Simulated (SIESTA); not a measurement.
System: Si₂W (space group I4/mmm).

Calculation (SIESTA 5.4.2): DFT in numerical atomic orbitals with pseudopotentials, no spin polarisation; energies at scaled volumes of the given cell, shape and fractions fixed, counted from the fit's minimum, third-order Birch-Murnaghan fit. All runs: no spin polarisation.

- k mesh: 12×12×12
- occupations: Fermi–Dirac
- smearing width: 0.05 eV
- potentials: PseudoDojo 0.4 standard, converted to PSML, two zetas on semicore shells

What does the calculation give for the energy against volume, with one curve for each functional? The cases: PBEsol; LDA.

The fitted equilibrium volumes, smallest first, are LDA 13.180, PBEsol 13.435 Å³/atom. The fitted bulk moduli, smallest first, are PBEsol 229.9, LDA 236.0 GPa.

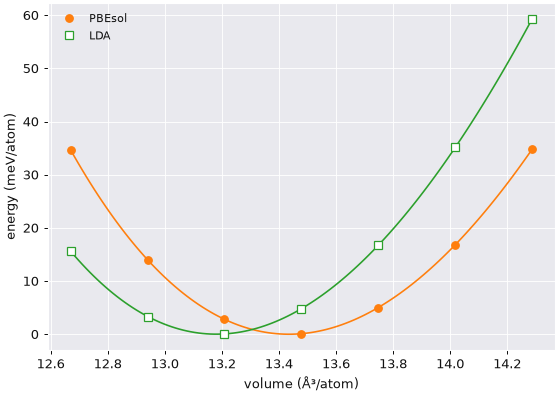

Limits of the calculation: mulliken charges mean little with such far-reaching orbitals; short basis over semicore shells; the atomic fractions, and in a volume scan the shape, are frozen while scaling, which makes layered, chain and framework solids too stiff.

Timing: 15 of the runs behind this (SIESTA; inputs of 3 atoms) needed 2 to 19 min of wall time each (median 2.7 min), on one thread of Arm Neoverse V2 or Intel Xeon 6975P-C (Granite Rapids). The hosts were shared, so the times are rough.
